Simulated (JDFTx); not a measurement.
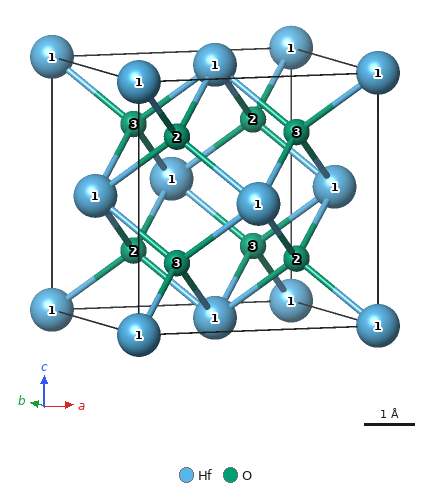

**Figure 1.** The structure as given in the input (ball-and-stick view of the cell 4 times as large as that of the calculation, set on its symmetry axes, seen slightly off an axis; atoms are numbered from 1 in the order of the input). An atom can appear more than once, as a periodic image. Near neighbours in the periodic cell (some may lie outside the picture): Hf has 8 O at 2.21 Å; O has 4 Hf at 2.21 Å.

**Run report: HfO$_{2}$, geometry relaxation (part 1 of 2)**

System: HfO$_{2}$ (Fm-3m, 3 atoms in the cell).
Method: Kohn-Sham DFT of a periodic cell, r2SCAN, SG15-PBE-1.2, no spin polarisation (JDFTx 1.7.0 (patched build)).

The structure derives from an entry of the Crystallography Open Database.

**Input**
```
lattice Face-Centered Cubic 9.6659491275
coords-type Lattice
ion Hf     0.0000000000     0.0000000000     0.0000000000 1
ion O      0.7500000000     0.7500000000     0.7500000000 1
ion O      0.2500000000     0.2500000000     0.2500000000 1

ion-species pseudo/Hf.upf
ion-species pseudo/O.upf
elec-cutoff 50 400
elec-ex-corr mgga-x-r2scan mgga-c-r2scan
kpoint-folding 4 4 4
elec-smearing Fermi 0.0018374661
elec-n-bands 26
electronic-SCF nIterations 100 energyDiffThreshold 1e-09
electronic-minimize nIterations 30 energyDiffThreshold 1e-7
forces-output-coords Cartesian
lattice-minimize nIterations 40 energyDiffThreshold 1e-6

dump-name run.$VAR
dump End Ecomponents EigStats BandEigs Kpoints Forces Stress ElecDensity KEdensity
```

Launched with:
```bash
jdftx -c 1 -i HfO2.in -o HfO2.out
```

**What the program printed**
```
*************** JDFTx 1.7.0 (patched build) ***************

Input parsed successfully to the following command list (including defaults):
[... the input with its defaults ...]

---------- Setting up symmetries ----------

Found 48 point-group symmetries of the bravais lattice
Found 48 space-group symmetries with basis
Applied RMS atom displacement 0 bohrs to make symmetries exact.

---------- Initializing the Grid ----------
R =
[            0      4.83297      4.83297  ]
[      4.83297            0      4.83297  ]
[      4.83297      4.83297            0  ]
unit cell volume = 225.774
G =
[  -0.650033   0.650033   0.650033  ]
[   0.650033  -0.650033   0.650033  ]
[   0.650033   0.650033  -0.650033  ]
Minimum fftbox size, Smin = [  64  64  64  ]
Chosen fftbox size, S = [  64  64  64  ]

---------- Initializing tighter grid for wavefunction operations ----------
R =
[            0      4.83297      4.83297  ]
[      4.83297            0      4.83297  ]
[      4.83297      4.83297            0  ]
unit cell volume = 225.774
G =
[  -0.650033   0.650033   0.650033  ]
[   0.650033  -0.650033   0.650033  ]
[   0.650033   0.650033  -0.650033  ]
Minimum fftbox size, Smin = [  44  44  44  ]
Chosen fftbox size, S = [  48  48  48  ]

---------- Exchange Correlation functional ----------
Initialized LibXC exchange functional 'Re-regularized SCAN exchange by Furness et al'
Initialized LibXC correlation functional 'Re-regularized SCAN correlation by Furness et al'

---------- Setting up pseudopotentials ----------
Width of ionic core gaussian charges (only for fluid interactions / plotting) set to 0

Reading pseudopotential file 'pseudo/Hf.upf':
  'Hf' pseudopotential, 'PBE' functional
  Generated using ONCVPSP code by D. R. Hamann
  26 valence electrons, 0 orbitals, 8 projectors, 602 radial grid points, with lMax = 3
  Core radius for overlap checks: 2.66 bohrs.

Reading pseudopotential file 'pseudo/O.upf':
  'O' pseudopotential, 'PBE' functional
  Generated using ONCVPSP code by D. R. Hamann
  6 valence electrons, 0 orbitals, 4 projectors, 602 radial grid points, with lMax = 1
  Core radius for overlap checks: 1.29 bohrs.

Initialized 2 species with 3 total atoms.

Folded 1 k-points by 4x4x4 to 64 k-points.

---------- Setting up k-points, bands, fillings ----------
Reduced to 8 k-points under symmetry.
Computing the number of bands and number of electrons
Calculating initial fillings.
nElectrons:  38.000000   nBands: 26   nStates: 8

----- Setting up reduced wavefunction bases (one per k-point) -----
average nbasis = 3816.266 , ideal nbasis = 3812.611

---------- Setting up ewald sum ----------
Optimum gaussian width for ewald sums = 2.051618 bohr.
Real space sum over 1331 unit cells with max indices [  5  5  5  ]
Reciprocal space sum over 3375 terms with max indices [  7  7  7  ]

---------- Allocating electronic variables ----------
Initializing wave functions:  (No orbitals for LCAO)  bandwidth-limited random numbers

--------- Lattice Minimization ---------

Setting the auxilliary hamiltonian equal to the subspace hamiltonian.

-------- Electronic minimization -----------
Will mix electronic and kinetic density at each iteration.
	FillingsUpdate:  mu: +2.089513608  nElectrons: 38.000000
	FillingsUpdate:  mu: -0.061663090  nElectrons: 38.000000
SCF: Cycle:  0   F: -225.246566380930688   dF: -5.135e+01   |Residual|: 1.507e+01   |deigs|: 2.774e+00
	FillingsUpdate:  mu: -0.027474084  nElectrons: 38.000000
SCF: Cycle:  1   F: -226.414819352691865   dF: -1.168e+00   |Residual|: 1.983e+01   |deigs|: 9.436e-01
	FillingsUpdate:  mu: -0.897257700  nElectrons: 38.000000
SCF: Cycle:  2   F: -167.791308974766423   dF: +5.862e+01   |Residual|: 4.696e+01   |deigs|: 2.339e+00
	FillingsUpdate:  mu: +1.893834122  nElectrons: 38.000000
SCF: Cycle:  3   F: -187.043304847905716   dF: -1.925e+01   |Residual|: 2.305e+01   |deigs|: 4.725e+00
	FillingsUpdate:  mu: +0.917683785  nElectrons: 38.000000
SCF: Cycle:  4   F: -240.351324361998735   dF: -5.331e+01   |Residual|: 1.112e+01   |deigs|: 8.506e-01
	FillingsUpdate:  mu: +0.845669659  nElectrons: 38.000000
SCF: Cycle:  5   F: -243.547083749702438   dF: -3.196e+00   |Residual|: 1.468e+01   |deigs|: 1.965e-01
	FillingsUpdate:  mu: +0.781643686  nElectrons: 38.000000
SCF: Cycle:  6   F: -249.444783108319626   dF: -5.898e+00   |Residual|: 1.187e+01   |deigs|: 2.093e-01
	FillingsUpdate:  mu: +0.557865811  nElectrons: 38.000000
SCF: Cycle:  7   F: -247.301013650124588   dF: +2.144e+00   |Residual|: 1.129e+01   |deigs|: 2.744e-01
	FillingsUpdate:  mu: +0.751477638  nElectrons: 38.000000
SCF: Cycle:  8   F: -254.453332353168491   dF: -7.152e+00   |Residual|: 7.931e+00   |deigs|: 3.102e-01
	FillingsUpdate:  mu: +0.690054285  nElectrons: 38.000000
SCF: Cycle:  9   F: -255.015184190259248   dF: -5.619e-01   |Residual|: 7.231e+00   |deigs|: 1.141e-01
	FillingsUpdate:  mu: +0.694757289  nElectrons: 38.000000
SCF: Cycle: 10   F: -254.997880270688142   dF: +1.730e-02   |Residual|: 5.436e+00   |deigs|: 4.664e-02
	FillingsUpdate:  mu: +0.760929546  nElectrons: 38.000000
SCF: Cycle: 11   F: -255.272468578376277   dF: -2.746e-01   |Residual|: 2.142e+00   |deigs|: 1.462e-01
	FillingsUpdate:  mu: +0.758887916  nElectrons: 38.000000
SCF: Cycle: 12   F: -255.242893461475830   dF: +2.958e-02   |Residual|: 2.048e+00   |deigs|: 7.047e-03
	FillingsUpdate:  mu: +0.819841660  nElectrons: 38.000000
SCF: Cycle: 13   F: -255.228006578902409   dF: +1.489e-02   |Residual|: 5.754e-01   |deigs|: 7.874e-02
	FillingsUpdate:  mu: +0.700000000  nElectrons: 38.000000
SCF: Cycle: 14   F: -255.209572998352343   dF: +1.843e-02   |Residual|: 8.948e-01   |deigs|: 7.521e-03
	FillingsUpdate:  mu: +0.639705499  nElectrons: 38.000000
SCF: Cycle: 15   F: -254.001970507499607   dF: +1.208e+00   |Residual|: 7.829e-01   |deigs|: 7.709e-02
	FillingsUpdate:  mu: +0.700000000  nElectrons: 38.000000
SCF: Cycle: 16   F: -255.267174122768154   dF: -1.265e+00   |Residual|: 3.277e-01   |deigs|: 5.166e-02
	FillingsUpdate:  mu: +0.700000000  nElectrons: 38.000000
SCF: Cycle: 17   F: -255.293940379416313   dF: -2.677e-02   |Residual|: 7.132e-02   |deigs|: 4.187e-02
	FillingsUpdate:  mu: +0.700000000  nElectrons: 38.000000
SCF: Cycle: 18   F: -255.294716761891436   dF: -7.764e-04   |Residual|: 8.340e-02   |deigs|: 1.175e-02
	FillingsUpdate:  mu: +0.700000000  nElectrons: 38.000000
SCF: Cycle: 19   F: -255.294709177926734   dF: +7.584e-06   |Residual|: 6.652e-02   |deigs|: 3.242e-03
	FillingsUpdate:  mu: +0.700000000  nElectrons: 38.000000
SCF: Cycle: 20   F: -255.294980568723702   dF: -2.714e-04   |Residual|: 4.265e-02   |deigs|: 9.954e-04
	FillingsUpdate:  mu: +0.700000000  nElectrons: 38.000000
SCF: Cycle: 21   F: -255.295458981903465   dF: -4.784e-04   |Residual|: 1.738e-02   |deigs|: 1.301e-03
	FillingsUpdate:  mu: +0.700000000  nElectrons: 38.000000
SCF: Cycle: 22   F: -255.295404017805680   dF: +5.496e-05   |Residual|: 1.484e-02   |deigs|: 4.720e-04
	FillingsUpdate:  mu: +0.700000000  nElectrons: 38.000000
SCF: Cycle: 23   F: -255.295446750645425   dF: -4.273e-05   |Residual|: 1.443e-02   |deigs|: 1.454e-04
	FillingsUpdate:  mu: +0.700000000  nElectrons: 38.000000
SCF: Cycle: 24   F: -255.295462612006872   dF: -1.586e-05   |Residual|: 1.507e-02   |deigs|: 4.043e-05
	FillingsUpdate:  mu: +0.700000000  nElectrons: 38.000000
SCF: Cycle: 25   F: -255.295459960554211   dF: +2.651e-06   |Residual|: 1.546e-02   |deigs|: 1.457e-05
	FillingsUpdate:  mu: +0.700000000  nElectrons: 38.000000
SCF: Cycle: 26   F: -255.295613870880601   dF: -1.539e-04   |Residual|: 4.329e-03   |deigs|: 9.610e-04
	FillingsUpdate:  mu: +0.700000000  nElectrons: 38.000000
SCF: Cycle: 27   F: -255.295675914308674   dF: -6.204e-05   |Residual|: 2.744e-03   |deigs|: 8.449e-04
	FillingsUpdate:  mu: +0.700000000  nElectrons: 38.000000
SCF: Cycle: 28   F: -255.295676110315981   dF: -1.960e-07   |Residual|: 1.888e-03   |deigs|: 5.259e-05
	FillingsUpdate:  mu: +0.700000000  nElectrons: 38.000000
SCF: Cycle: 29   F: -255.295676194316030   dF: -8.400e-08   |Residual|: 5.656e-04   |deigs|: 2.753e-05
	FillingsUpdate:  mu: +0.700000000  nElectrons: 38.000000
SCF: Cycle: 30   F: -255.295676200848192   dF: -6.532e-09   |Residual|: 2.404e-04   |deigs|: 1.193e-05
	FillingsUpdate:  mu: +0.700000000  nElectrons: 38.000000
SCF: Cycle: 31   F: -255.295676201921736   dF: -1.074e-09   |Residual|: 4.386e-05   |deigs|: 7.088e-06
	FillingsUpdate:  mu: +0.700000000  nElectrons: 38.000000
SCF: Cycle: 32   F: -255.295676202214537   dF: -2.928e-10   |Residual|: 2.107e-05   |deigs|: 1.929e-06
	FillingsUpdate:  mu: +0.700000000  nElectrons: 38.000000
SCF: Cycle: 33   F: -255.295676202256800   dF: -4.226e-11   |Residual|: 2.934e-06   |deigs|: 1.705e-06
SCF: Converged (|Delta E|<1.000000e-09 for 2 iters).

Setting wave functions to eigenvectors of Hamiltonian
# Lattice vectors:
R =
[            0      4.83297      4.83297  ]
[      4.83297            0      4.83297  ]
[      4.83297      4.83297            0  ]
unit cell volume = 225.774

# Strain tensor in Cartesian coordinates:
[            0            0            0  ]
[            0            0            0  ]
[            0            0            0  ]

# Stress tensor in Cartesian coordinates [Eh/a0^3]:
[  0.000513507            0            0  ]
[            0  0.000513507            0  ]
[            0            0  0.000513507  ]

# Ionic positions in lattice coordinates:
ion Hf   0.000000000000000   0.000000000000000   0.000000000000000 1
ion O   0.750000000000000   0.750000000000000   0.750000000000000 1
ion O   0.250000000000000   0.250000000000000   0.250000000000000 1

# Forces in Cartesian coordinates:
force Hf  -0.000000000000000  -0.000000000000000   0.000000000000000 1
force O   0.000000000000000   0.000000000000000  -0.000000000000000 1
force O  -0.000000000000000   0.000000000000000  -0.000000000000000 1

# Energy components:
   Eewald =     -207.3436137295471156
       EH =       61.5869185186235697
     Eloc =     -156.7499138066608566
      Enl =      -44.4158884915588317
      Exc =      -25.7636258404531908
       KE =      117.3904471473396711
-------------------------------------
     Etot =     -255.2956762022567432
       TS =        0.0000000000000663
-------------------------------------
        F =     -255.2956762022568000

LatticeMinimize: Iter:   0  F: -255.295676202256800  |grad|_K:  3.298e-02

-------- Electronic minimization -----------
Will mix electronic and kinetic density at each iteration.
	FillingsUpdate:  mu: +0.700000000  nElectrons: 38.000000
	FillingsUpdate:  mu: +0.755041695  nElectrons: 38.000000
SCF: Cycle:  0   F: -255.294988337102097   dF: -2.720e-03   |Residual|: 3.918e-01   |deigs|: 2.009e-04
	FillingsUpdate:  mu: +0.751509438  nElectrons: 38.000000
SCF: Cycle:  1   F: -255.296372632788746   dF: -1.384e-03   |Residual|: 1.682e-01   |deigs|: 9.538e-03
	FillingsUpdate:  mu: +0.700000000  nElectrons: 38.000000
SCF: Cycle:  2   F: -255.296665316541436   dF: -2.927e-04   |Residual|: 3.514e-02   |deigs|: 5.950e-03
	FillingsUpdate:  mu: +0.749248158  nElectrons: 38.000000
SCF: Cycle:  3   F: -255.296685017098383   dF: -1.970e-05   |Residual|: 1.254e-02   |deigs|: 1.665e-03
	FillingsUpdate:  mu: +0.749090601  nElectrons: 38.000000
SCF: Cycle:  4   F: -255.296686315218551   dF: -1.298e-06   |Residual|: 2.690e-03   |deigs|: 1.312e-04
	FillingsUpdate:  mu: +0.700000000  nElectrons: 38.000000
SCF: Cycle:  5   F: -255.296686437477177   dF: -1.223e-07   |Residual|: 1.259e-03   |deigs|: 4.255e-05
	FillingsUpdate:  mu: +0.700000000  nElectrons: 38.000000
SCF: Cycle:  6   F: -255.296686455867132   dF: -1.839e-08   |Residual|: 1.023e-03   |deigs|: 7.270e-05
	FillingsUpdate:  mu: +0.749056795  nElectrons: 38.000000
SCF: Cycle:  7   F: -255.296686472602516   dF: -1.674e-08   |Residual|: 6.061e-05   |deigs|: 4.578e-05
	FillingsUpdate:  mu: +0.749060674  nElectrons: 38.000000
SCF: Cycle:  8   F: -255.296686473706700   dF: -1.104e-09   |Residual|: 2.118e-04   |deigs|: 7.914e-06
	FillingsUpdate:  mu: +0.749056244  nElectrons: 38.000000
SCF: Cycle:  9   F: -255.296686474275248   dF: -5.685e-10   |Residual|: 9.891e-06   |deigs|: 9.044e-06
	FillingsUpdate:  mu: +0.749057277  nElectrons: 38.000000
SCF: Cycle: 10   F: -255.296686474340703   dF: -6.546e-11   |Residual|: 2.359e-05   |deigs|: 1.739e-06
SCF: Converged (|Delta E|<1.000000e-09 for 2 iters).

Setting wave functions to eigenvectors of Hamiltonian
# Lattice vectors:
R =
[            0      4.81786      4.81786  ]
[      4.81786            0      4.81786  ]
[      4.81786      4.81786            0  ]
unit cell volume = 223.663

# Strain tensor in Cartesian coordinates:
[  -0.00312683            0            0  ]
[            0  -0.00312683            0  ]
[            0            0  -0.00312683  ]

# Stress tensor in Cartesian coordinates [Eh/a0^3]:
[  0.000442859            0            0  ]
[            0  0.000442859            0  ]
[            0            0  0.000442859  ]

# Ionic positions in lattice coordinates:
ion Hf  -0.000000000000000  -0.000000000000000   0.000000000000000 1
ion O   0.750000000000000   0.750000000000000   0.750000000000000 1
ion O   0.250000000000000   0.250000000000000   0.250000000000000 1

# Forces in Cartesian coordinates:
force Hf   0.000000000000000  -0.000000000000000  -0.000000000000000 1
force O   0.000000000000000   0.000000000000000  -0.000000000000000 1
force O   0.000000000000000   0.000000000000000  -0.000000000000000 1

# Energy components:
   Eewald =     -207.9939757959500071
       EH =       61.2560621998717707
     Eloc =     -155.7933259295029700
      Enl =      -44.4168897198298467
      Exc =      -25.7762904041235572
       KE =      117.4277331751939357
-------------------------------------
     Etot =     -255.2966864743407029
       TS =        0.0000000000000004
-------------------------------------
        F =     -255.2966864743407029

LatticeMinimize: Iter:   1  F: -255.296686474340703  |grad|_K:  2.817e-02  alpha:  1.000e+00  linmin: -1.000e+00

-------- Electronic minimization -----------
Will mix electronic and kinetic density at each iteration.
	FillingsUpdate:  mu: +0.749057277  nElectrons: 38.000000
	FillingsUpdate:  mu: +0.826972063  nElectrons: 38.000000
SCF: Cycle:  0   F: -255.242364667629431   dF: -9.200e-02   |Residual|: 2.307e+00   |deigs|: 6.621e-03
	FillingsUpdate:  mu: +0.811653281  nElectrons: 38.000000
SCF: Cycle:  1   F: -255.288927177971317   dF: -4.656e-02   |Residual|: 9.842e-01   |deigs|: 5.298e-02
	FillingsUpdate:  mu: +0.797531266  nElectrons: 38.000000
SCF: Cycle:  2   F: -255.298547000173187   dF: -9.620e-03   |Residual|: 1.919e-01   |deigs|: 3.347e-02
	FillingsUpdate:  mu: +0.802733597  nElectrons: 38.000000
SCF: Cycle:  3   F: -255.299144569439648   dF: -5.976e-04   |Residual|: 1.259e-01   |deigs|: 1.204e-02
	FillingsUpdate:  mu: +0.798713363  nElectrons: 38.000000
SCF: Cycle:  4   F: -255.299203047015510   dF: -5.848e-05   |Residual|: 7.214e-02   |deigs|: 6.212e-03
	FillingsUpdate:  mu: +0.800435773  nElectrons: 38.000000
SCF: Cycle:  5   F: -255.299278062859599   dF: -7.502e-05   |Residual|: 1.535e-02   |deigs|: 3.249e-03
	FillingsUpdate:  mu: +0.800171663  nElectrons: 38.000000
SCF: Cycle:  6   F: -255.299280632165903   dF: -2.569e-06   |Residual|: 3.551e-03   |deigs|: 4.605e-04
	FillingsUpdate:  mu: +0.800086743  nElectrons: 38.000000
SCF: Cycle:  7   F: -255.299281067157011   dF: -4.350e-07   |Residual|: 1.265e-03   |deigs|: 1.545e-04
	FillingsUpdate:  mu: +0.800125693  nElectrons: 38.000000
SCF: Cycle:  8   F: -255.299281123057000   dF: -5.590e-08   |Residual|: 1.924e-04   |deigs|: 7.404e-05
	FillingsUpdate:  mu: +0.800127687  nElectrons: 38.000000
SCF: Cycle:  9   F: -255.299281127453753   dF: -4.397e-09   |Residual|: 3.337e-04   |deigs|: 2.432e-06
	FillingsUpdate:  mu: +0.800131227  nElectrons: 38.000000
SCF: Cycle: 10   F: -255.299281129139501   dF: -1.686e-09   |Residual|: 1.234e-04   |deigs|: 5.144e-06
	FillingsUpdate:  mu: +0.800133086  nElectrons: 38.000000
SCF: Cycle: 11   F: -255.299281129369859   dF: -2.304e-10   |Residual|: 4.701e-05   |deigs|: 3.676e-06
	FillingsUpdate:  mu: +0.800133748  nElectrons: 38.000000
SCF: Cycle: 12   F: -255.299281129405358   dF: -3.550e-11   |Residual|: 7.373e-06   |deigs|: 1.256e-06
SCF: Converged (|Delta E|<1.000000e-09 for 2 iters).

Setting wave functions to eigenvectors of Hamiltonian
# Lattice vectors:
R =
[            0      4.73181      4.73181  ]
[      4.73181            0      4.73181  ]
[      4.73181      4.73181            0  ]
unit cell volume = 211.891

# Strain tensor in Cartesian coordinates:
[   -0.0209317            0            0  ]
[            0   -0.0209317            0  ]
[            0            0   -0.0209317  ]

# Stress tensor in Cartesian coordinates [Eh/a0^3]:
[ -2.43529e-05            0            0  ]
[            0 -2.43529e-05            0  ]
[            0            0 -2.43529e-05  ]

# Ionic positions in lattice coordinates:
ion Hf   0.000000000000000   0.000000000000000  -0.000000000000000 1
ion O   0.750000000000000   0.750000000000000   0.750000000000000 1
ion O   0.250000000000000   0.250000000000000   0.250000000000000 1

# Forces in Cartesian coordinates:
force Hf   0.000000000000000   0.000000000000000  -0.000000000000000 1
force O   0.000000000000000  -0.000000000000000   0.000000000000000 1
force O  -0.000000000000000  -0.000000000000000   0.000000000000000 1

# Energy components:
   Eewald =     -211.7764534942014052
       EH =       59.3553385904940711
     Eloc =     -150.2572806701602985
      Enl =      -44.4214750697866023
      Exc =      -25.8516304149939451
       KE =      117.6522199292428610
-------------------------------------
     Etot =     -255.2992811294053581
       TS =        0.0000000000000004
```
